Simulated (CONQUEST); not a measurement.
# Sn (P-1) in CONQUEST: convergence with smearing width

Aim: find how far smearing width must go before the results for Sn settle, at LDA. This setting moves, with any that are tied to it; all else stays.

All numbers are computed with CONQUEST 1.3; they aren't measurements. Logs are shortened: lines on timing, memory, paths and dates and some standing lists are left out, and cuts for length are marked.

## Step 1: The cell of the first run

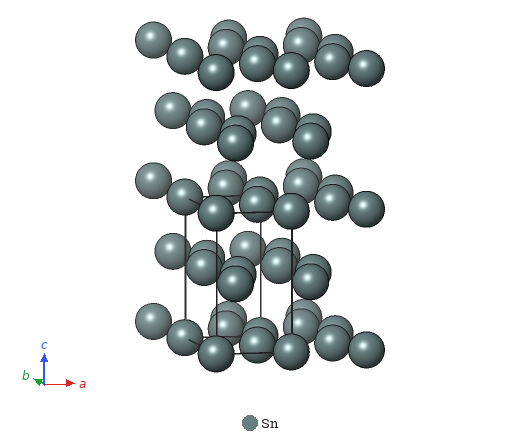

The structure, seen slightly off an axis (tin teal).

The cell isn't the ideal one: atoms moved at random.

## Step 2: With smearing width 0.4 eV

Conquest_input reads:

```
IO.Title Sn
IO.Coordinates coords.dat
IO.FractionalAtomicCoords T
IO.Iprint 2
IO.Iprint_init 1
General.NumberOfSpecies 1
General.PseudopotentialType hamann
AtomMove.TypeOfRun static
AtomMove.FullStress T
Grid.GridCutoff 120
DM.SolutionMethod diagon
Diag.MPMesh T
Diag.GammaCentred T
Diag.MPMeshX 8
Diag.MPMeshY 5
Diag.MPMeshZ 5
Diag.kT 0.01469973
minE.SCTolerance 1e-6
Diag.SmearingType 1
Diag.MPOrder 1
SC.MaxIters 100
IO.AtomChargeOutput T
%block ChemicalSpeciesLabel
1 118.710 Sn
%endblock
```

coords.dat reads:

```
    6.0444854996     0.0000000000     0.0000000000
    0.0000000000    11.1121204577     0.0000000000
    0.0000000000     0.0000000000    11.1121204577
4
  0.4927015000   0.5035745000   0.5014715000 1 T T T
  0.9927015000   0.0035745000   0.0014715000 1 T T T
  0.2498245000   0.0010105000   0.4966045000 1 T T T
  0.7498245000   0.5010105000   0.9966045000 1 T T T
```

Potentials or basis: PseudoDojo NC LDA, SZP, grid cutoff 120 Ha.

Started as:

```console
> OMP_NUM_THREADS=1 Conquest
```

The log of the run:

```text
Simulation cell dimensions:     6.0445 a0 x    11.1121 a0 x    11.1121 a0

      Atomic coordinates (a0)
         Atom         X         Y         Z  Species
            1    2.9781    5.5958    5.5724        1
            2    6.0004    0.0397    0.0164        1
            3    1.5101    0.0112    5.5183        1
            4    4.5323    5.5673   11.0744        1

         Monkhorst-Pack mesh:   8 x   5 x   5 gamma-centred
        This calculation includes non-local pseudopotentials,
         with a maximum core radius of      7.49378415

    Job title: Sn
    Job to be run: static calculation

    Ground state search:
      Support functions represented with PAO basis
      1:1 PAO to SF mapping
      Non-spin-polarised electrons
      Solving for the K matrix using diagonalisation
      Using order  1 Methfessel-Paxton smearing

    Integration grid size:     32 x   60 x   60

    Integration grid spacing:  0.189 a0 x 0.185 a0 x 0.185 a0

    Number of species:  1
    --------------------------------------------------------
    |   #  mass (au)  Charge (e)  SF Rad (a0)  NSF  Label  |
    --------------------------------------------------------
    |   1    118.710      14.000        7.744   14  Sn     |
    --------------------------------------------------------
          SCF tolerance:                 0.00000100
          SCF iterations:               100

    LibXC version:  6. 2. 2
    Using the LDA functional Slater exchange
    Using the LDA functional Perdew & Wang

           radial cut-off to be used is taken to be max PAO cut-off radius for this species:    7.493784

           greatest ang. mom. for making density from PAOs:  2
    Minimum blocs/proc is     1800. Maximum blocs/proc is     1800
    set_atom_dens: In set_atomic_density, electrons :      56.000000000000
 matrix_size & matrix_size_padH =           56          56

    Screened ion int: energy:    -235.887255877803 Ha

    new_SC_potl: Starting.  Tolerance:  0.10000E-05

    PulayMixSC: Starting Pulay mixing, A_up =  0.500 A_dn =  0.500
    PulayMixSC: Spin non-polarised calculation.
          Harris-Foulkes Energy            :      -314.265910347504644 Ha
          GroundState Energy (kT --> 0)    :      -314.266290893377573 Ha
          Free Energy (E-TS)               :      -314.266481166314009 Ha
          DFT Total Energy                 :      -314.244887196262027 Ha
          Total number of electrons        :        56.000000000000192
    PulayMixSC: Pulay iteration     1 residual:              0.11911E-02
          Harris-Foulkes Energy            :      -314.252416641644345 Ha
          GroundState Energy (kT --> 0)    :      -314.252769086014382 Ha
          Free Energy (E-TS)               :      -314.252945308199457 Ha
          DFT Total Energy                 :      -314.250604362040804 Ha
          Total number of electrons        :        56.000044938429944
    PulayMixSC: Pulay iteration     2 residual:              0.35924E-03
          Harris-Foulkes Energy            :      -314.251132356424705 Ha
          GroundState Energy (kT --> 0)    :      -314.251473420458808 Ha
          Free Energy (E-TS)               :      -314.251643952475888 Ha
          DFT Total Energy                 :      -314.251120228575417 Ha
          Total number of electrons        :        56.000073302958782
    PulayMixSC: Pulay iteration     3 residual:              0.84133E-04
          Harris-Foulkes Energy            :      -314.251124043707819 Ha
          GroundState Energy (kT --> 0)    :      -314.251463407055098 Ha
          Free Energy (E-TS)               :      -314.251633088728681 Ha
          DFT Total Energy                 :      -314.251123834246073 Ha
          Total number of electrons        :        56.000087494046539
    PulayMixSC: Pulay iteration     4 residual:              0.40854E-05
          Harris-Foulkes Energy            :      -314.251123514987626 Ha
          GroundState Energy (kT --> 0)    :      -314.251462943309264 Ha
          Free Energy (E-TS)               :      -314.251632657470111 Ha
          DFT Total Energy                 :      -314.251123511780179 Ha
          Total number of electrons        :        56.000087618320229
    PulayMixSC: Pulay iteration     5 residual:              0.67888E-06
    PulayMixSC: Reached SCF tolerance of  0.67888E-06 after      5 iterations
      | Number of electrons      =        56.000088
      |* band energy as 2Tr[K.H] =       -43.619774462898242 Ha
      |  screened ion-ion energy =      -235.887255877803284 Ha
      |  Ha correction           =         1.849130102409392 Ha
      |  XC correction           =       -36.593220737581539 Ha
      | GS Energy with kT -> 0   =      -314.251462943309264 Ha
      | Free Energy as E-TS      =      -314.251632657470111 Ha
      |* Harris-Foulkes energy   =      -314.251123514987626 Ha
      |* DFT total energy        =      -314.251123511780179 Ha
      |  estimated accuracy      =        -0.000000003207447 Ha

    force: Forces on atoms (Ha/a0)
    force:  Atom   X              Y              Z
    force:     1   0.0000297274  -0.0012479178  -0.0022245416
    force:     2   0.0000297274  -0.0012479178  -0.0022245416
    force:     3  -0.0001664451   0.0013117699   0.0022415891
    force:     4  -0.0001664451   0.0013117699   0.0022415891

    force: Maximum force :        0.00224159(Ha/a0) on atom         4 in z direction
    force: Force Residual:        0.00257681 Ha/a0
    force: Total stress:          2.52741566     0.08423602    -0.19237523 GPa
                             0.08423596     0.91640263     0.00401071
                            -0.19237512     0.00401070     1.28812613
    force: Average pressure:     -1.57731481 GPa

    force: Finished force
    get_E_and_F: Change in energy during last step of electronic optimisation:  0.52872E-06

    BIBLIOGRAPHY: Please consider citing the following references in the conquest.bib file

    CONQUEST:         Bowler2002pt, Miyazaki2004, Nakata2020
    Basis:            Bowler2019
    DM:               Bowler:2006xr
    Pseudopotentials: Hamann2013, Bowler2019
    XC references from LibXC:
      P. A. M. Dirac.,  Math. Proc. Cambridge Philos. Soc. 26, 376 (1930)
```

Run time: 31 s. Hardware: 1 thread of Intel Xeon at 2.60GHz (Ice Lake), shared host; peak memory 0.65 GiB.

Results:

```
Free energy            : -8551.2226 eV
Pressure               : -1.6 GPa
Largest force          : 0.134 eV/Å
Band gap on the k mesh : none (metal or under the smearing width)
```

## Step 3: With smearing width 0.3 eV

Edit Conquest_input of step 2 so:

```diff
@@ -16,3 +16,3 @@
 Diag.MPMeshZ 5
-Diag.kT 0.01469973
+Diag.kT 0.01102480
 minE.SCTolerance 1e-6
```

coords.dat is that of step 2.

Potentials or basis: PseudoDojo NC LDA, SZP, grid cutoff 120 Ha.

Started as:

```console
> OMP_NUM_THREADS=1 Conquest
```

Run time: 31 s. Hardware: 1 thread of Intel Xeon at 2.60GHz (Ice Lake), shared host; peak memory 0.66 GiB.

The run converged. Its results:

| Quantity | Value |
| --- | --- |
| Free energy | -8551.2196 eV |
| Pressure | -1.6 GPa |
| Largest force | 0.129 eV/Å |
| Band gap on the k mesh | none (metal or under the smearing width) |

## Step 4: With smearing width 0.2 eV

Edit Conquest_input of step 3 so:

```diff
@@ -16,3 +16,3 @@
 Diag.MPMeshZ 5
-Diag.kT 0.01102480
+Diag.kT 0.00734986
 minE.SCTolerance 1e-6
```

coords.dat is that of step 3.

Started as:

```console
> OMP_NUM_THREADS=1 Conquest
```

It took 32 s on 1 thread of Intel Xeon at 2.60GHz (Ice Lake), shared host; peak memory 0.65 GiB.

Results (log left out):

| Quantity | Value |
| --- | --- |
| Free energy | -8551.2178 eV |
| Pressure | -1.6 GPa |
| Largest force | 0.120 eV/Å |
| Band gap on the k mesh | none (metal or under the smearing width) |

## Step 5: With smearing width 0.1 eV

Edit Conquest_input of step 4 so:

```diff
@@ -16,3 +16,3 @@
 Diag.MPMeshZ 5
-Diag.kT 0.00734986
+Diag.kT 0.00367493
 minE.SCTolerance 1e-6
```

coords.dat is that of step 4.

Started as:

```console
> OMP_NUM_THREADS=1 Conquest
```

Wall time 32 s (1 thread of Intel Xeon at 2.60GHz (Ice Lake), shared host); peak memory 0.65 GiB.

The run converged. Its results:

* Free energy: -8551.2172 eV
* Pressure: -1.6 GPa
* Largest force: 0.108 eV/Å
* Band gap on the k mesh: none (metal or under the smearing width)

## Step 6: With smearing width 0.05 eV

Edit Conquest_input of step 5 so:

```diff
@@ -16,3 +16,3 @@
 Diag.MPMeshZ 5
-Diag.kT 0.00367493
+Diag.kT 0.00183747
 minE.SCTolerance 1e-6
```

coords.dat is that of step 5.

Potentials or basis: PseudoDojo NC LDA, SZP, grid cutoff 120 Ha.

Started as:

```console
> OMP_NUM_THREADS=1 Conquest
```

Wall time 32 s (1 thread of Intel Xeon at 2.60GHz (Ice Lake), shared host); peak memory 0.65 GiB.

It converged, with:

* Free energy: -8551.2179 eV
* Pressure: -1.6 GPa
* Largest force: 0.106 eV/Å
* Band gap on the k mesh: none (metal or under the smearing width)

## Step 7: With smearing width 0.025 eV

Edit Conquest_input of step 6 so:

```diff
@@ -16,3 +16,3 @@
 Diag.MPMeshZ 5
-Diag.kT 0.00183747
+Diag.kT 0.00091873
 minE.SCTolerance 1e-6
```

coords.dat is that of step 6.

Started as:

```console
> OMP_NUM_THREADS=1 Conquest
```

It took 32 s on 1 thread of Intel Xeon at 2.60GHz (Ice Lake), shared host; peak memory 0.65 GiB.

The run converged. Its results:

* Free energy: -8551.2180 eV
* Pressure: -1.6 GPa
* Largest force: 0.109 eV/Å
* Band gap on the k mesh: none (metal or under the smearing width)

## Step 8: With smearing width 0.01 eV

Edit Conquest_input of step 7 so:

```diff
@@ -16,3 +16,3 @@
 Diag.MPMeshZ 5
-Diag.kT 0.00091873
+Diag.kT 0.00036749
 minE.SCTolerance 1e-6
```

coords.dat is that of step 7.

Started as:

```console
> OMP_NUM_THREADS=1 Conquest
```

Run time: 33 s. Hardware: 1 thread of Intel Xeon at 2.60GHz (Ice Lake), shared host; peak memory 0.65 GiB.

It converged, with:

| Property | Result |
| --- | --- |
| Free energy | -8551.2180 eV |
| Pressure | -1.6 GPa |
| Largest force | 0.113 eV/Å |
| Band gap on the k mesh | none (metal or under the smearing width) |

## Step 9: With smearing width 0.005 eV

Edit Conquest_input of step 8 so:

```diff
@@ -16,3 +16,3 @@
 Diag.MPMeshZ 5
-Diag.kT 0.00036749
+Diag.kT 0.00018375
 minE.SCTolerance 1e-6
```

coords.dat is that of step 8.

Potentials or basis: PseudoDojo NC LDA, SZP, grid cutoff 120 Ha.

Started as:

```console
> OMP_NUM_THREADS=1 Conquest
```

It took 34 s on 1 thread of Intel Xeon at 2.60GHz (Ice Lake), shared host; peak memory 0.65 GiB.

The run converged. Its results:

| Item | Value |
| --- | --- |
| Free energy | -8551.2180 eV |
| Pressure | -1.6 GPa |
| Largest force | 0.113 eV/Å |
| Band gap on the k mesh | none (metal or under the smearing width) |

## Step 10: Summary

| smearing width | energy less the tightest run (meV/atom) | pressure (GPa) | largest force (eV/Å) | SCF cycles | CPU time (s) | peak memory (GiB) |
| --- | --- | --- | --- | --- | --- | --- |
| 0.4 eV | -1.13 | -1.58 | 0.134 | 5 | 31 | 0.65 |
| 0.3 eV | -0.40 | -1.58 | 0.129 | 5 | 31 | 0.66 |
| 0.2 eV | 0.06 | -1.60 | 0.120 | 5 | 32 | 0.65 |
| 0.1 eV | 0.22 | -1.62 | 0.108 | 5 | 32 | 0.65 |
| 0.05 eV | 0.04 | -1.63 | 0.106 | 5 | 32 | 0.65 |
| 0.025 eV | 0.01 | -1.61 | 0.109 | 5 | 32 | 0.65 |
| 0.01 eV | 0.00 | -1.60 | 0.113 | 5 | 33 | 0.65 |
| 0.005 eV | 0.00 | -1.60 | 0.113 | 5 | 34 | 0.65 |

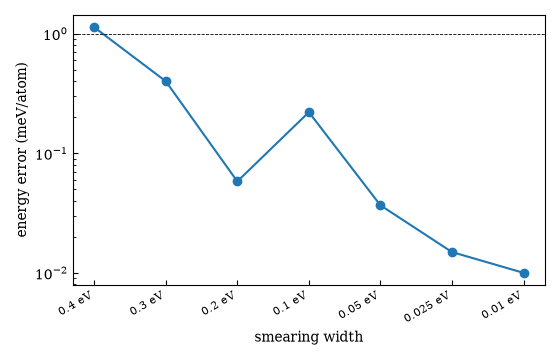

Size of the energy error against the tightest run, which is left out; errors under 0.01 meV/atom are drawn at 0.01, and the dashed line marks 1 meV/atom.

Against the tightest run, the energy stays within 1 meV/atom from 0.3 eV on; the pressure stays within 0.1 GPa from 0.4 eV on; the largest force stays within 0.005 eV/Å from 0.025 eV on. Narrower smearing needs a denser k mesh, so at a fixed mesh the narrowest width isn't the most accurate. The tightest run that finished is the yardstick and may itself not be fully converged.

Caveats: the atomic basis is small; the basis of atomic orbitals isn't converged, which shifts pressures, moduli and gaps.
